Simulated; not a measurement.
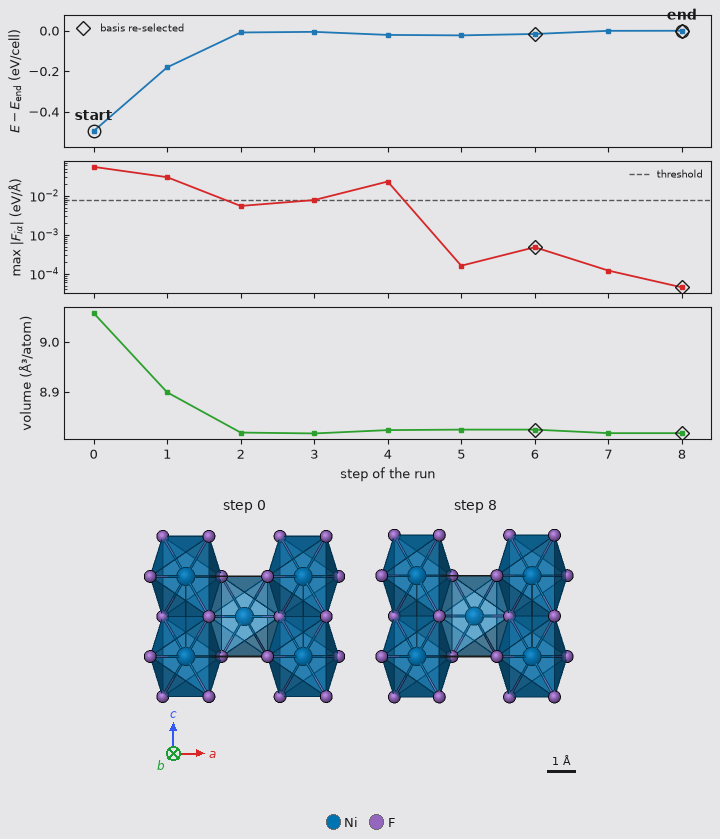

First and last geometry of a relaxation of crystalline NiF2 (set up in P4_2/mnm), with the history of the run. Style: polyhedral. Shown: the cell of the calculation, along the b axis.

Case: relaxed at 60 GPa.

Method: DFT PBE+U, scalar-relativistic, plane waves, PAW.

Input
```yaml
crystal:
  lattice:
    - [4.3016544063, 0.0, 0.0]
    - [0.0, 4.3016544063, 0.0]
    - [0.0, 0.0, 2.9370982115]
  atoms:
    - { symbol: Ni, position: [0.5, 0.5, 0.5], spin: 1.89 }
    - { symbol: Ni, position: [0.0, 0.0, 0.0], spin: 1.89 }
    - { symbol: F, position: [0.6966804457, 0.6966804457, 0.0] }
    - { symbol: F, position: [0.8033195543, 0.1966804457, 0.5] }
    - { symbol: F, position: [0.3033195543, 0.3033195543, 0.0] }
    - { symbol: F, position: [0.1966804457, 0.8033195543, 0.5] }
basis:
  ecutwfc: 420
kpoints:
  mp_grid: { grid: [6, 6, 8] }
hamiltonian:
  xc: pbe
  hubbard: { sites: [{ species: Ni, l: d, u_eff: 6.2 }] }
scf:
  occupations: { method: gaussian, width: 0.02 }
output:
  forces: true
  stress: true
  eigenvalues: true
  populations: true
magnetization:
  spin_polarized: true
relax:
  adjacent_minimum: "off"
  f_tol: 0.008
  max_steps: 50
  cell: { stress_tol: 0.08, p_target: 60.0 }
```

Launched with:
```bash
dft run input.yaml --threads 1 --pin off --max-ram 2560MiB --backend cpu --events-out ev --progress --plain --runs-dir out
```

Question: Did the run converge, and what did it change?

Answer: It converged. The largest moves relative to the cell, 0.010 Å, are those of F3, F4, F5 and F6. F4 goes along [1 −1 0]. Ni stays in place. Cell: a = b 4.302 → 4.224 Å (−1.8 %), c 2.937 → 2.966 Å (+1.0 %). Volume −2.7 %. Among the contacts that change: Ni1–F4 1.845 → 1.822 Å, Ni1–F3 1.894 → 1.886 Å. Among the angles between lasting bonds that change: F3–Ni1–F5 78.3° → 76.3°, F3–Ni1–F3 101.7° → 103.7°, Ni1–F3–Ni1 101.7° → 103.7°. The space group stays P4_2/mnm (No. 136). Over 6 accepted moves (8 points after the start) the energy rises by 0.496 eV per cell of the calculation. With the target pressure of 60 GPa, the enthalpy E + pV changes by −45.7 meV per cell of the calculation. The largest force component goes from 0.055 to under 0.0001 eV/Å. Pressure: 51.79 GPa at the start and 60.00 GPa at the end. At 2 points the geometry stayed and the basis and grid were re-selected for the new cell (energy shift of 6.9 meV per cell of the calculation at most each time). The run may lie on a higher electronic state than the lowest, so the end point isn't shown to be the ground-state structure.

```json
{"step": "0", "E − E(0), meV/atom": "0.00", "largest force component, eV/Å": "0.0552", "pressure, GPa": "51.79", "volume, Å³/atom": "9.058", "note": ""}
{"step": "1", "E − E(0), meV/atom": "52.50", "largest force component, eV/Å": "0.0300", "pressure, GPa": "57.53", "volume, Å³/atom": "8.899", "note": ""}
{"step": "2", "E − E(0), meV/atom": "81.18", "largest force component, eV/Å": "0.0055", "pressure, GPa": "60.49", "volume, Å³/atom": "8.818", "note": ""}
{"step": "3", "E − E(0), meV/atom": "81.69", "largest force component, eV/Å": "0.0078", "pressure, GPa": "60.45", "volume, Å³/atom": "8.817", "note": ""}
{"step": "4", "E − E(0), meV/atom": "79.17", "largest force component, eV/Å": "0.0232", "pressure, GPa": "60.05", "volume, Å³/atom": "8.823", "note": ""}
{"step": "5", "E − E(0), meV/atom": "78.79", "largest force component, eV/Å": "0.0002", "pressure, GPa": "60.00", "volume, Å³/atom": "8.824", "note": ""}
{"step": "6", "E − E(0), meV/atom": "79.95", "largest force component, eV/Å": "0.0005", "pressure, GPa": "59.77", "volume, Å³/atom": "8.824", "note": "same geometry, new basis"}
{"step": "7", "E − E(0), meV/atom": "82.54", "largest force component, eV/Å": "0.0001", "pressure, GPa": "60.00", "volume, Å³/atom": "8.817", "note": ""}
{"step": "8", "E − E(0), meV/atom": "82.58", "largest force component, eV/Å": "0.0000", "pressure, GPa": "60.00", "volume, Å³/atom": "8.817", "note": "same geometry, new basis"}
```

Timing: the run behind this (6 atoms in its input) took 2.7 min of wall time on one thread of Arm Neoverse V1, with a peak memory of 0.55 GiB. The host was shared, so the time is rough. The program was a development build.
